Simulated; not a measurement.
Structure data:

```cif
data_structure
_symmetry_space_group_name_H-M 'I 4/m c m'
_symmetry_Int_Tables_number 140
_cell_length_a 6.3650
_cell_length_b 6.3650
_cell_length_c 5.4570
_cell_angle_alpha 90.000
_cell_angle_beta 90.000
_cell_angle_gamma 90.000
_cell_volume 221.08
loop_
_atom_site_label
_atom_site_type_symbol
_atom_site_symmetry_multiplicity
_atom_site_Wyckoff_symbol
_atom_site_fract_x
_atom_site_fract_y
_atom_site_fract_z
_atom_site_occupancy
Co1 Co 4 a 0.00000 0.00000 0.25000 1
Sn1 Sn 8 h 0.15800 0.65800 0.00000 1
```

**Before looking at a picture, describe the arrangement of atoms.**

The formula is CoSn2. Its lattice is body-centred tetragonal, its space group I4/mcm (No. 140). With Z = 4, the cell contains 4 Co, 8 Sn. Taking every contact within bonding distance, one finds Co 10 and Sn 5.

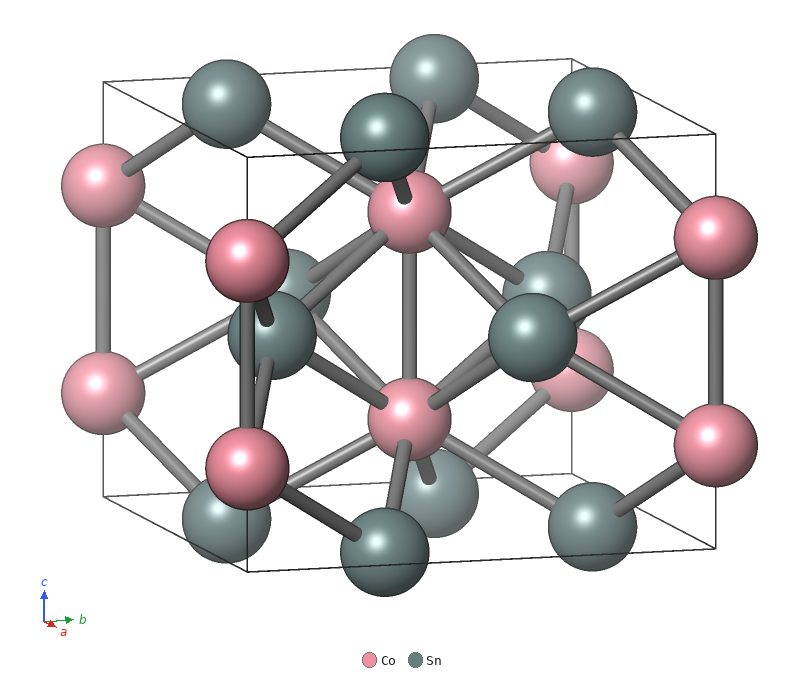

View slightly off an axis, drawn as a ball-and-stick model. The frame is the conventional unit cell; atoms at its boundary are shown with their periodic copies. Colours: cobalt pink, tin teal.

Starting structure: a structure as deposited in the Crystallography Open Database. Earlier steps of the study may have refined or changed the cell and positions. It was run through an electronic-structure code as a DFT input.

At this level of theory the run's own cell isn't at rest (force components up to 0.6 eV/Å), so its distances can differ from those at equilibrium, the more so the softer the solid.

Timing: the PBE single point behind this (6 atoms in its input) took 41 s on one thread of AMD EPYC 7R43 (Zen 3), with a peak memory of 0.59 GiB. Launch command: `dft run input.yaml --threads 1 --pin off --max-ram 2560MiB --backend cpu --events-out ev --progress --plain --runs-dir out`. The host was shared with other jobs. The program was a development build.
